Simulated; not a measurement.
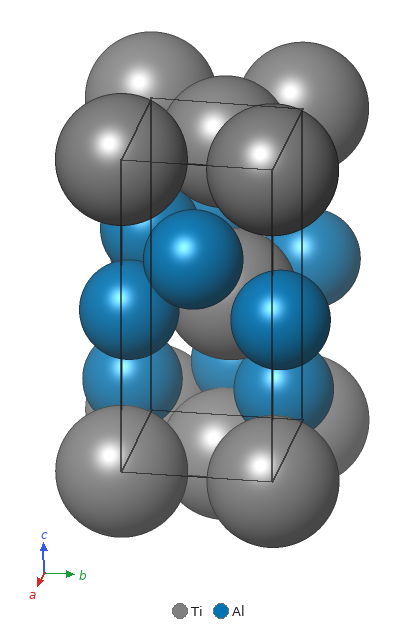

Figure: space-filling view from a general direction. Thin lines show the unit cell, with boundary atoms drawn in all their periodic places.

Ti3Al5, a = 4.00 Å, b = 3.75 Å, c = 8.12 Å, α = 88.51°, β = 89.68°, γ = 86.57°.

Level of theory and settings: DFT PBEsol, scalar-relativistic, plane waves, PAW, a kinetic-energy cutoff of 420 eV, Brillouin-zone sampling on a 10×10×6 mesh, Gaussian smearing of 0.15 eV, no spin polarisation.

Is it conducting or gapped at this level?

No gap: in this calculation bands cross the Fermi level.

How far is the cell from zero pressure?

The computed pressure is 29.9 GPa (compressed: it would expand). The stress isn't hydrostatic: its largest component is 32.1 GPa in size.

It derives from a structure listed in the Materials Project. The cell was then strained or its atoms displaced on purpose. It was the input of a calculation with the program.

At this level of theory the run's own cell isn't at rest (compressed, at 30 GPa and forces up to 12.3 eV/Å), so its distances can differ from those at equilibrium, the more so the softer the solid.

Run time: the PBEsol single point behind this (8 atoms in its input) needed 29 s (wall time) on 2 threads of Intel Xeon 6975P-C (Granite Rapids), with a peak memory of 1.1 GiB. Command: `dft run input.yaml --threads 2 --pin off --max-ram 5120MiB --backend cpu --events-out ev --progress --plain --runs-dir out`. The host was shared, so the time is rough. The program was a development build.
